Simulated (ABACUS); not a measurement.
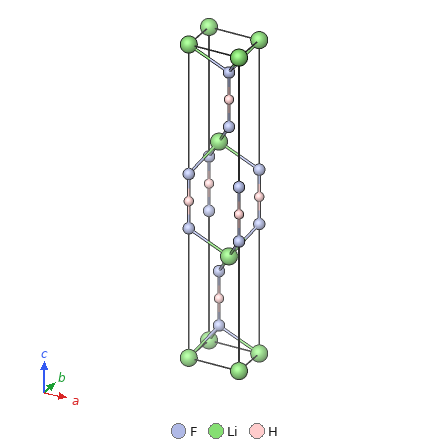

System: LiHF₂, space group R-3m (No. 166). The picture shows the conventional cell.

The given structure:
```
F Li H
1.0
     1.46698    0.84696    4.36669
    -1.46698    0.84696    4.36669
     0.00000   -1.69393    4.36669
F Li H
2 1 1
Cartesian
  0.0000 0.0000 7.6858
  0.0000 0.0000 5.4143
  0.0000 0.0000 0.0000
  0.0000 0.0000 6.5500
```

Calculation (ABACUS 3.10.1): DFT in plane waves or numerical atomic orbitals with pseudopotentials, no spin polarisation; energies at scaled volumes of the given cell, shape and fractions fixed, counted from the fit's minimum, third-order Birch-Murnaghan fit. Level: PBE.

k mesh 11×11×11; occupations Fermi–Dirac; smearing width 0.05 eV; potentials PseudoDojo NC SR 0.4.1 PBE standard; wave cutoff 1143 eV; density cutoff 4572 eV; program settings basis pw.

Describe the result: the energy and pressure against volume. The volume takes the values 7.6500, 7.8128, 7.9755, 8.1383, 8.3011, 8.4638, 8.6266 Å³/atom.

A third-order Birch–Murnaghan fit gives V0 = 8.58 Å³/atom, B0 = 70 GPa and B′ = 4.0. The energy falls from 26.79 meV/atom at volume 7.6500 Å³/atom to 0.05 meV/atom at 8.6266 Å³/atom. The pressure falls from 10.13 GPa at volume 7.6500 Å³/atom to −0.37 GPa at 8.6266 Å³/atom, and changes sign near 8.58 Å³/atom.

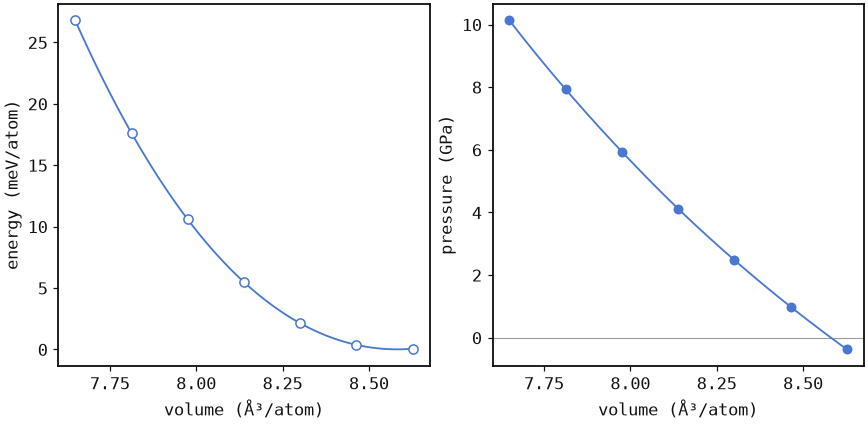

Caveats: the atomic fractions, and in a volume scan the shape, are frozen while scaling, which makes layered, chain and framework solids too stiff.

Time and hardware: 8 timed runs behind this (PBE equation of state; inputs of 4 atoms) took 45 s to 5.3 min of wall time each (median 46 s), on 4 MPI ranks of Intel Xeon at 2.6 GHz (Ice Lake). Launch command: `OMP_NUM_THREADS=1 mpirun -np 4 abacus > log`. The hosts were shared, so the times are rough.
